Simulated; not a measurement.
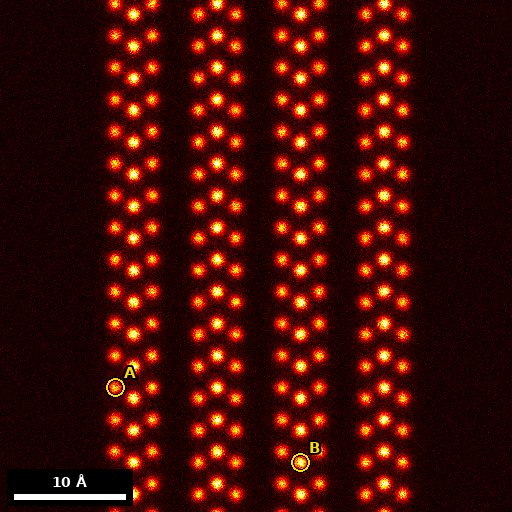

Dark-field STEM-like image of MoSe2 (P-3m1, No. 164) along [100]. The image is simulated as a sum over atoms of Z^1.7, blurred by a 0.88 Å probe (no channelling). The probe carries 25 % of its weight in a tail 2.5 times as wide. Shot noise was added. Model: the geometry relaxed with DFT PBE, scalar-relativistic, plane waves, PAW.

```yaml
crystal:
  lattice:
    - [3.32059, 0.00000, 0.00000]
    - [-1.66030, 2.87572, 0.00000]
    - [0.00000, 0.00000, 38.73620]
  atoms:
    - { symbol: Mo, position: [0.66667, 0.33333, 0.90325] }
    - { symbol: Mo, position: [0.66667, 0.33333, 0.29063] }
    - { symbol: Mo, position: [0.33333, 0.66667, 0.70937] }
    - { symbol: Mo, position: [0.33333, 0.66667, 0.09675] }
    - { symbol: Se, position: [0.33333, 0.66667, 0.94633] }
    - { symbol: Se, position: [0.33333, 0.66667, 0.33371] }
    - { symbol: Se, position: [0.66667, 0.33333, 0.75245] }
    - { symbol: Se, position: [0.66667, 0.33333, 0.13984] }
    - { symbol: Se, position: [0.33333, 0.66667, 0.86016] }
    - { symbol: Se, position: [0.33333, 0.66667, 0.24755] }
    - { symbol: Se, position: [0.66667, 0.33333, 0.66629] }
    - { symbol: Se, position: [0.66667, 0.33333, 0.05367] }
```

Q: Assign the marked columns.

A: Se (1 Se per 3.32 Å along the beam; about 70 % of the brightest peak). B: Mo (1 Mo per 3.32 Å along the beam; the brightest kind). Brightness is counted from the darkest point of the image.

The PBE cell relaxation behind this (12 atoms in its input) needed 23 s of wall time on 4 threads (processor not recorded). Command: `dft run input.yaml --threads 4 --pin off --max-ram 8192MiB --backend cpu --events-out ev --progress --plain --runs-dir out`. The program was a development build.
